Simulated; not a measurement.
```
CELL_PARAMETERS angstrom
4.37973 4.37973 4.37973
-4.37973 -4.37973 4.37973
4.37973 -4.37973 -4.37973
ATOMIC_POSITIONS crystal
Si 0.49986 0.00176 0.75000
Si 0.25000 0.49986 0.50176
Si 0.49986 0.25000 0.50176
Si 0.75189 0.00014 0.50014
Si 0.75000 0.75000 0.75000
Si 0.00176 0.49986 0.75000
Si 0.25000 0.00176 0.99986
Si 0.25000 0.75000 0.25000
Si 0.49824 0.49824 0.24811
Si 0.75000 0.25000 0.25000
Si 0.00014 0.00014 0.25189
Si 0.00014 0.75189 0.50014
Si 0.49824 0.74811 0.99824
Si 0.74811 0.49824 0.99824
Si 0.00176 0.25000 0.99986
C 0.25000 0.25000 0.47866
C 0.49917 0.99902 0.49902
C 0.25000 0.50098 0.25015
C 0.50098 0.25000 0.25015
C 0.74985 0.00083 0.24985
C 0.74985 0.74985 0.50083
C 0.99902 0.49917 0.49902
C 0.25000 0.97866 0.75000
C 0.25000 0.75015 0.00098
C 0.52134 0.52134 0.02134
C 0.75015 0.25000 0.00098
C 0.99902 0.99902 0.99917
C 0.00083 0.74985 0.24985
C 0.50098 0.75015 0.75000
C 0.75015 0.50098 0.75000
C 0.97866 0.25000 0.75000
```

Spin-polarised.

Computed with DFT PBE, scalar-relativistic, plane waves, PAW.

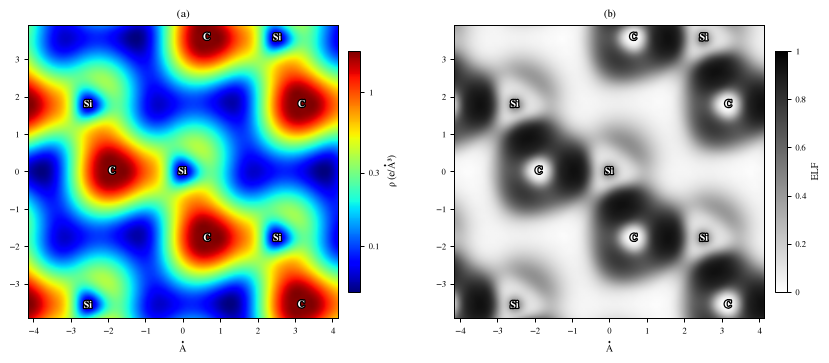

Si$_{15}$C$_{16}$ (cell charge −1, with a compensating background) (cell with a defect). (a) valence electron density; (b) ELF on the (100) plane of the calculation cell.

Core electrons are frozen (PAW), and the valence fields are smoothed inside the atomic spheres.

Q: What does the map show?

A:
- The section cuts through Si and C sites.
- Si–C (1.90 Å): the density is about 0.88 e/Å³ at the midpoint; the ELF peaks at about 0.95 between the atoms (localised, covalent bonding).
- Between the atoms the lowest density in this plane is 0.05 e/Å³.

Q: Does the calculation make it a metal, or give it a gap?

A: It is gapped, with a Kohn–Sham gap of 0.59 eV at the computed k-points (the band edges may lie off the mesh, which would make the gap smaller).

A run of the PBE relaxation behind this (31 atoms in its input) took 12 s of wall time on 4 threads of Arm Neoverse V1, with a peak memory of 0.91 GiB. Launch command: `dft run input.yaml --threads 4 --pin off --max-ram 6144MiB --backend cpu --events-out ev --progress --plain --runs-dir out`. The host was shared with other jobs. The program was a development build.
